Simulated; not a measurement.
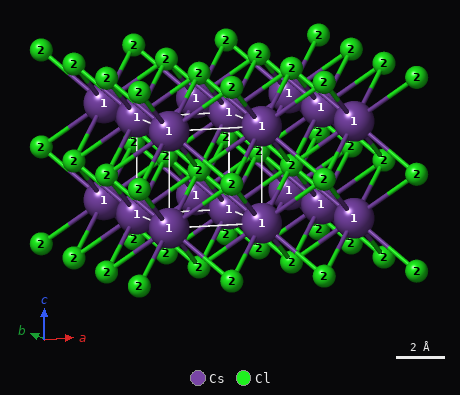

The starting point is a symmetric starting cell of CsCl (made from another compound by putting Cs in place of Rb). Style: ball-and-stick. Shown: the cell of the calculation, repeated 2 × 2 × 1 with one cell outlined, slightly off an axis.

Method: DFT PBE, scalar-relativistic, plane waves, PAW. Set-up: plane-wave cutoff 420 eV; k-point mesh 6 × 6 × 6; occupations gaussian; smearing width 0.02 eV; no spin polarisation.

Now this is done to it. All lengths are scaled by +1.7 % (volume +5.1 %), the atoms keeping their fractional coordinates. No relaxation follows. The starting cell wasn't computed here and needn't be at equilibrium, so the pressure needn't be due to the change alone.

Q: What does the calculation give for the changed structure?

A: The pressure is 0.3 GPa (not all of it need come from the change, since the unchanged cell can be under pressure at this level too). All forces vanish by symmetry. Among the bonded contacts that change: Cl–Cs 3.561 → 3.621 Å. The space group stays Pm-3m (No. 221).

The changed structure in the same view:

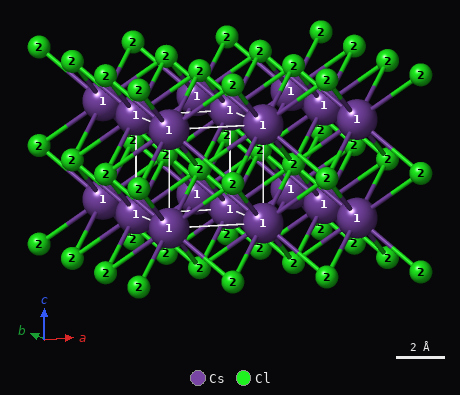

The PBE single point behind this (2 atoms in its input) took 6 s (wall time) on one thread (processor not recorded). Command: `dft run input.yaml --threads 1 --pin off --max-ram 1331MiB --backend cpu --events-out ev --progress --plain --runs-dir out`. The program was a development build.
